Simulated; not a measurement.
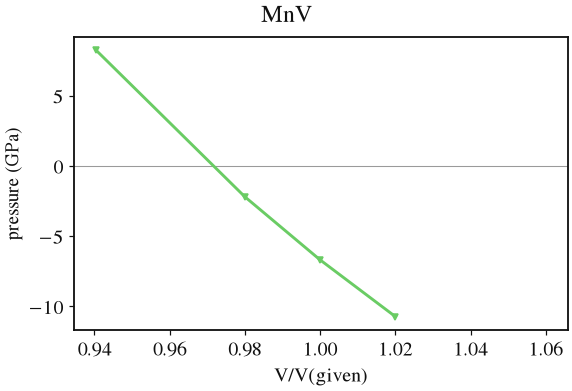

Plotted: pressure against V/V(given) for MnV, space group Pm-3m (No. 221).

Structure:
```cif
data_structure
_symmetry_space_group_name_H-M 'P 1'
_symmetry_Int_Tables_number 1
_cell_length_a 2.9000
_cell_length_b 2.9000
_cell_length_c 2.9000
_cell_angle_alpha 90.000
_cell_angle_beta 90.000
_cell_angle_gamma 90.000
_cell_volume 24.39
loop_
_atom_site_label
_atom_site_type_symbol
_atom_site_fract_x
_atom_site_fract_y
_atom_site_fract_z
_atom_site_occupancy
Mn1 Mn 0.00000 0.00000 0.00000 1
V1 V 0.50000 0.50000 0.50000 1
```

How it was computed, with an electronic-structure code: periodic Kohn-Sham DFT of a crystal at fixed atoms, scaled to the stated factor times the given cell; pressure positive in compression. Level: PBE, collinear spin. The state reached is without moments.

method frozen-core PAW; relativity scalar; k mesh 13×13×13; occupations Fermi–Dirac; smearing width 0.08 eV; wave cutoff 420 eV; PAW set soft_2.

V(given) is 12.19 Å³/atom.

The point at V/V(given) 1.060 is left out of the plot. What does the calculation give there?

```csv
V/V(given),pressure (GPa)
1.060,-17.6
```

Limits of the calculation: the moment on Mn can depend on the start.

Timing: 5 timed runs behind this (inputs of 2 atoms) took 9.9 to 24 s of wall time each (median 11 s), on one thread (processor not recorded). The program was a development build.
